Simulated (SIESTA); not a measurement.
## A series of single points on AlN

System: AlN (Fm-3m, 2 atoms in the cell).
Method: Kohn-Sham DFT of a periodic cell, PBE, PseudoDojo 0.4 standard, converted to PSML, no spin polarisation (SIESTA 5.4.2).

The 7 runs differ only in the geometry, by an even scaling of the cell at fixed fractional positions. The structure derives from a Materials Project entry.

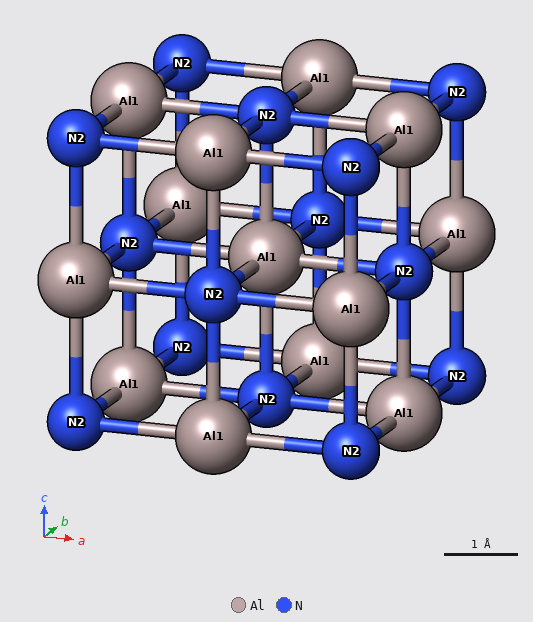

Figure 1. The structure of run 4 (ball-and-stick view of the cell 4 times as large as that of the calculation, set on its symmetry axes, seen slightly off an axis; atoms are numbered from 1 in the order of the input).

## The input of run 4
```
SystemName                      AlN
SystemLabel                     AlN
NumberOfSpecies                 2
NumberOfAtoms                   2
%block ChemicalSpeciesLabel
  1  13 Al
  2   7 N
%endblock ChemicalSpeciesLabel
%include structure.fdf

%block kgrid.MonkhorstPack
   11   0   0  0.0
    0  11   0  0.0
    0   0  11  0.0
%endblock kgrid.MonkhorstPack
XC.Functional                   GGA
XC.Authors                      PBE
PAO.BasisSize                   DZP
PAO.EnergyShift                 0.002 Ry
Mesh.Cutoff                     800 Ry
OccupationFunction              FD
ElectronicTemperature           0.05 eV
MaxSCFIterations                120
SCF.MustConverge                false
SCF.Mixer.Method                Pulay
SCF.Mixer.Weight                0.25
SCF.Mixer.History               8
SCF.DM.Tolerance                5.0e-05
SCF.H.Tolerance                 1.0e-03 eV
WriteForces                     true
Charge.Mulliken                 end
%block PAO.Basis
  Al 2
  n=3 0 2
    7.312 0.000
  n=3 1 2 P 1
    9.500 0.000
%endblock PAO.Basis
```

## File structure.fdf of run 4
```
LatticeConstant                 1.0 Ang
%block LatticeVectors
     0.0000000000     2.0345180000     2.0345180000
     2.0345180000     0.0000000000     2.0345180000
     2.0345180000     2.0345180000     0.0000000000
%endblock LatticeVectors
AtomicCoordinatesFormat         Fractional
%block AtomicCoordinatesAndAtomicSpecies
     0.5000000000     0.5000000000     0.5000000000  1  Al
     0.0000000000     0.0000000000     0.0000000000  2  N
%endblock AtomicCoordinatesAndAtomicSpecies
```

Command:
```bash
siesta < AlN.fdf > AlN.out 2>&1
```

Lattice vectors (Å) and fractional positions of run 4:
```
   0.000000    2.034518    2.034518
   2.034518    0.000000    2.034518
   2.034518    2.034518    0.000000
Al  0.500000  0.500000  0.500000
N   0.000000  0.000000  0.000000
```

Run 5 differs from it as follows:
```diff
-     0.0000000000     2.0345180000     2.0345180000
-     2.0345180000     0.0000000000     2.0345180000
-     2.0345180000     2.0345180000     0.0000000000
+     0.0000000000     2.0479920218     2.0479920218
+     2.0479920218     0.0000000000     2.0479920218
+     2.0479920218     2.0479920218     0.0000000000
```

## Results, with one run withheld

| run | volume per atom (Å³) | free energy per atom, from the lowest run given (meV) | pressure (GPa) | gap on the mesh (eV) |
| --- | --- | --- | --- | --- |
| 1 | 7.916 | 35.20 | 20.33 | 5.01 |
| 2 | 8.085 | 17.26 | 13.98 | 4.83 |
| 3 | 8.253 | 5.69 | 8.10 | 4.65 |
| 4 | 8.421 | 0.00 | 2.92 | 4.48 |
| 5 | 8.590 | ? | ? | ? |
| 6 | 8.758 | 4.06 | −6.35 | 4.13 |
| 7 | 8.927 | 12.98 | −10.49 | 3.97 |

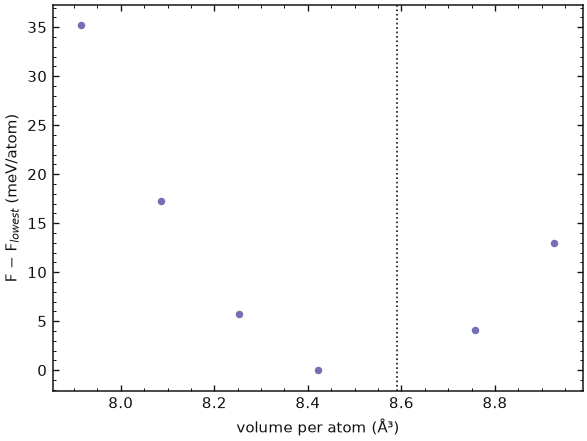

Figure 2. Free energy per atom of the runs given; the dotted line marks run 5.

Fit the runs given and predict run 5.

A cubic polynomial in V^(−2/3) (the Birch–Murnaghan form), fitted to the 6 runs given, misses them by at most 0.03 meV per atom. With x = V^(−2/3) − 0.24237 Å⁻², it reads F = 0.87113 + 1318.4 x + 2.5093e+05 x² − 2.3954e+05 x³ (meV per atom). At run 5 it gives −0.40 meV per atom, and the run itself gives −0.42. The slope of the fit gives a pressure −dF/dV of −2.01 GPa there, and the run prints −2.01 GPa. The fit has its minimum at 8.518 Å³ per atom, where V d²F/dV² gives 243 GPa: the bulk modulus at this level, since symmetry fixes the shape and the positions. The gap on the mesh goes, without turning, from 5.01 eV in run 1 to 3.97 eV in run 7; run 5 has 4.30 eV. These are gaps of this functional on this mesh, which can miss the band edges; they aren't the measured gap.

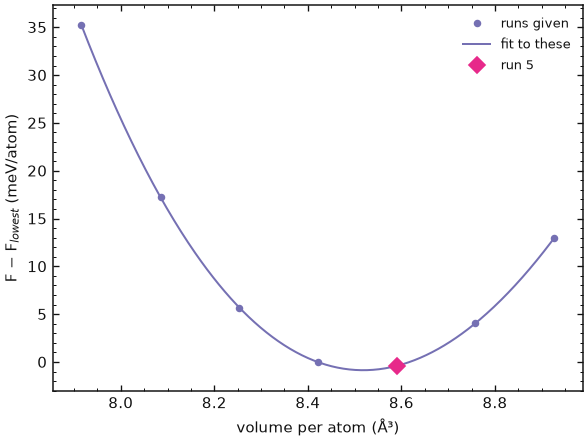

Figure 3. The fit and the withheld run.

## Some lines of the output (run 5)
```
[...]
outcell: Cell volume (Ang**3)        :     17.1797
stepf: Fermi-Dirac step function
siesta: Etot    =      -345.358581
siesta: FreeEng =      -345.358581
        iscf     Eharris(eV)        E_KS(eV)     FreeEng(eV)     dDmax    Ef(eV) dHmax(eV)
siesta: E_KS(eV) =             -347.5429
siesta: E_KS - E_eggbox =      -347.5429
siesta: Etot    =      -347.542930
siesta: FreeEng =      -347.542930
siesta:         Fermi =      -5.384697
siesta: Cell volume =         17.179668 Ang**3
    Orbital volume contribution        =           2.385824 eV
```

Notes: Points of doubt noted for this run: mulliken charges of long orbitals. With a small basis of atomic orbitals these values can differ much from converged plane-wave results.

Run times: 7 timed runs behind this (PBE single point; inputs of 2 atoms) took 92 s to 2.3 min of wall time each (median 1.7 min), on one thread of Arm Neoverse V2. Launch command of the longest: `siesta AlN.fdf > AlN.out 2>&1`. The hosts were shared with other jobs.
